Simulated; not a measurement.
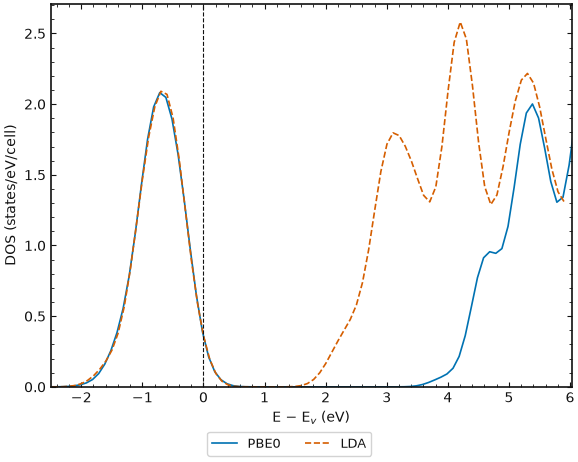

Total densities of states of rocksalt CsH, space group Fm-3m, 2 atoms in the primitive cell (cubic a = 6.376 Å), by two methods on the same cell. The DOS curves are built from the levels of the k mesh with Gaussians 0.55 eV wide, which also blur the band edges; ripples of that width can come from the mesh. Each is counted from its own valence-band top.

Q: What changes from one method to the other?

A: PBE0 gives a gap of 3.97 eV and LDA gives a gap of 1.95 eV.

Settings. PBE0: built-in PAW, no spin polarisation, no spin-orbit coupling, 6×6×6 k mesh, 420 eV cutoff, Fermi-Dirac smearing of 0.05 eV. LDA: built-in PAW, no spin polarisation, no spin-orbit coupling, 7×7×7 k mesh, 420 eV cutoff, Fermi-Dirac smearing of 0.05 eV.

Gaps are the smallest over all k points computed. Spin-orbit coupling is left out, which matters for Cs. The PAW data sets were made with another functional. LDA: the k mesh misses the band edges, so the gap on the mesh is wider than the one along the path. LDA, GGA and most meta-GGA functionals understate gaps.

Wall times with 2 atoms in the input: LDA band structure, 3.5 s on one thread of Intel Xeon at 2.3 GHz; PBE0 band structure, 50 s on one NVIDIA H100 GPU, with 2 threads of AMD EPYC 7R13 (Zen 3). Each time covers all that its run computed. The hosts were shared, so the times are rough. The program was a development build.
